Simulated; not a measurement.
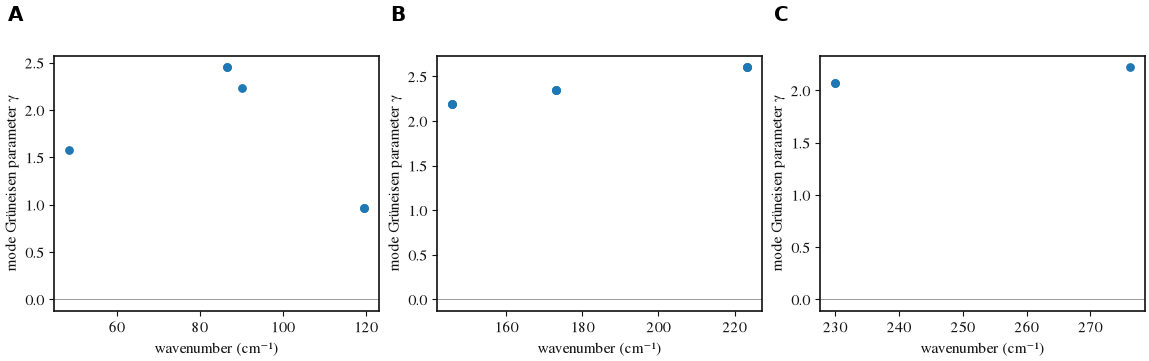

Each panel shows the mode Grüneisen parameters against frequency for one of these solids: BaAu₂, P6/mmm (No. 191), 26.1 Å³/atom; ScPd₃, Pm-3m (No. 221), 14.9 Å³/atom; ZnNi, P4/mmm (No. 123), 11.1 Å³/atom.

Calculation: mode Grüneisen parameters, minus d ln(frequency) over d ln(volume), from cells at 0.98 and 1.02 times the rest volume with shape and atoms relaxed, modes matched by rank; plane waves with PAW datasets, Γ-centred k mesh. Level: LDA, no spin polarisation.

Question: Match the panels to the solids.

Answer: A is BaAu₂ (modes from 48.4 to 119.7 cm⁻¹); B is ScPd₃ (modes from 145.6 to 223.4 cm⁻¹); C is ZnNi (modes from 229.9 to 276.3 cm⁻¹).

For BaAu₂, limits of the calculation: metal sensitive to the k mesh.

For ScPd₃, limits of the calculation: metal sensitive to the k mesh.

For ZnNi, limits of the calculation: metal sensitive to the k mesh; no spin polarisation, a magnetic state may lie lower.

Cost: 18 timed runs behind this took 9.3 s to 10 min of wall time each (median 82 s), on one thread of Arm Neoverse V1 or Arm Neoverse V2. The hosts were shared, and the program was a development build.
